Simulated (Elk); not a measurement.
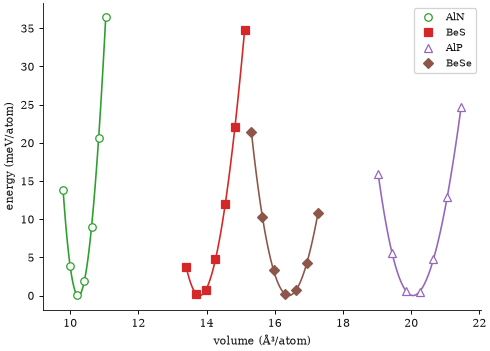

Computed with Elk 11.2.3 (patched build): all-electron LAPW DFT, no spin polarisation; energies at scaled volumes of the given cell, shape and fractions fixed, counted from the fit's minimum, third-order Birch-Murnaghan fit. Level: LDA.

- occupations: Fermi–Dirac
- smearing width: 0.05 eV
- potentials: APW+lo converged

**Figure.** Energy against volume, with one curve for each compound, for AlN, AlP, BeS and BeSe (all in space group F-43m (No. 216)).

Settings that differ: AlN: k mesh 10×10×10; BeS: k mesh 9×9×9; AlP: k mesh 8×8×8; BeSe: k mesh 9×9×9.

The fitted equilibrium volumes, smallest first, are AlN 10.240, BeS 13.795, BeSe 16.409, AlP 20.053 Å³/atom. The fitted bulk moduli, smallest first, are BeSe 83.9, AlP 89.7, BeS 102.1, AlN 210.4 GPa.

Timing: 4 timed runs behind this (LDA equation of state; inputs of 2 atoms) needed 5.6 to 17 min of wall time each, on 4 threads of various Intel Xeon processors. Launch command: `OMP_NUM_THREADS=4 elk`. The hosts were shared with other jobs.
